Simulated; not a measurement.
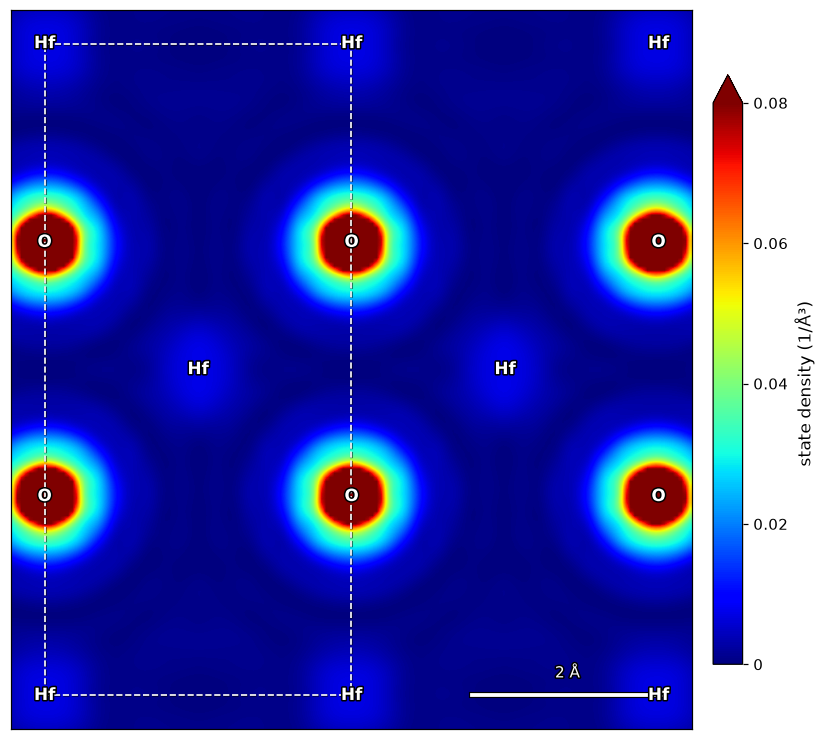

*HfO₂. Density of the Kohn–Sham states from −0.6 to 0.0 eV about the valence-band maximum (the top of the valence band), scaled to one electron a cell: a map on the (11̄0) plane of the conventional cell.*

Space group P4_2/mnm; the calculation finds a residual pressure of about 9 GPa at this fixed cell. This isn't the usual form at ambient conditions. The cell comes from a database of computed structures, not from a measurement.

Computed with DFT PBE, scalar-relativistic, plane waves, PAW.

The plotted fields are those of the smooth pseudo-waves, so they aren't physical inside the PAW spheres.

Question: Which atoms and orbitals make up these states?

Answer: Projected on a minimal set of atomic orbitals (Löwdin), they are O 2p (over 95 %).
- In space (atomic cells sized by Bader volumes) the density divides as O over 95 % and Hf little.
- It nearly vanishes midway along the shortest Hf–O contact.
- It nearly vanishes midway along the shortest Hf–Hf contact.
- Little of the density lies between the atoms' surroundings.

Cost of the run: 6.1 s on 2 threads of Intel(R) Xeon(R) Platinum 8259CL CPU @ 2.50GHz (Skylake/Cascade Lake), on a shared host, peak memory 0.52 GiB.
